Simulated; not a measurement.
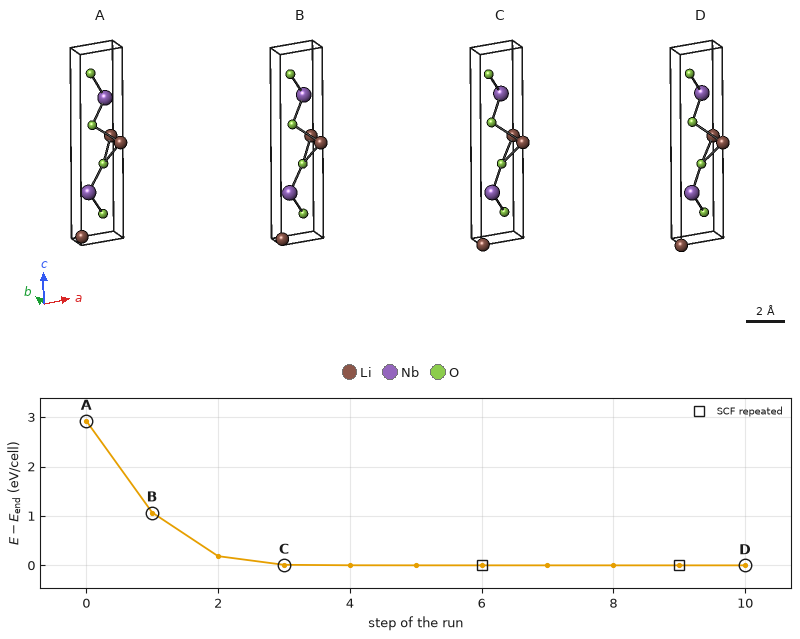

Frames of a relaxation of solid LiNbO$_{2}$ (set up in P1), marked on the history of the run. The picture is a ball-and-stick view of the cell of the calculation, reduced to other axes, seen slightly off an axis. Lengths and directions refer to the drawn axes.

Case: all atoms moved at random, sigma 0.15 Å for each component, cell strained at random, sigma 0.03; relaxed back.

These are results of an electronic-structure code, DFT r2SCAN, scalar-relativistic, plane waves, PAW, not measurements. Set-up: plane-wave cutoff 500 eV; k-point mesh 12 × 12 × 2; occupations gaussian; smearing width 0.05 eV; no spin polarisation; atoms relaxed in a fixed cell; force threshold 0.01 eV/Å; at most 80 steps.

What happens along the run?

The largest move is that of a Li atom, 0.47 Å along [−1 −1 −2]. By element the largest moves are Li 0.47 Å, Nb 0.35 Å, O 0.32 Å. The lattice vectors keep their values. Among the contacts that change: Nb–O 2.670 → 2.161 Å, Li–Nb 2.657 → 3.138 Å, Li–O 2.375 → 1.900 Å, Li–O 1.880 → 2.261 Å. New bonds form: Nb–O (2.67 → 2.16 Å). Bond angles that change, for instance: Li–O–Nb 118.1° → 91.3°, Li–O–Li 111.7° → 86.8°, O–Li–O 111.7° → 86.8°. The space group (tolerance 0.01 Å) goes from P1 (No. 1) to P-1 (No. 2). The energy falls by 2.924 eV per cell of the calculation in 8 accepted moves (10 points after the start). Largest force component: 5.5 eV/Å at the start, 0.0023 eV/Å at the end. 2 steps only repeated the SCF at the same geometry. From step 0 to 1: a Nb atom moves most (0.19 Å), energy −1.855 eV per cell of the calculation. From step 1 to 3: a Li atom moves most (0.31 Å), energy −1.058 eV per cell of the calculation. From step 3 to 10: a Li atom moves most (0.11 Å), energy −10.8 meV per cell of the calculation.

```
step  E − E(0), meV/atom  largest force component, eV/Å                         note
   0                0.00                         5.5403                             
   1             -231.86                         2.4610                             
   2             -342.22                         1.1826                             
   3             -364.16                         0.1343                             
   4             -365.28                         0.0568                             
   5             -365.46                         0.0085                             
   6             -365.46                         0.0085  same geometry, SCF repeated
   7             -365.49                         0.0142                             
   8             -365.50                         0.0025                             
   9             -365.50                         0.0026  same geometry, SCF repeated
  10             -365.50                         0.0023
```

Time and hardware: the r2SCAN relaxation behind this (8 atoms in its input) needed 2.4 min (wall time) on 2 threads of AMD EPYC 9R45 (Zen 5), with a peak memory of 0.85 GiB. Launch command: `dft run input.yaml --threads 2 --pin off --max-ram 5120MiB --backend cpu --events-out ev --progress --plain --runs-dir out`. The host was shared, so the time is rough. The program was a development build.
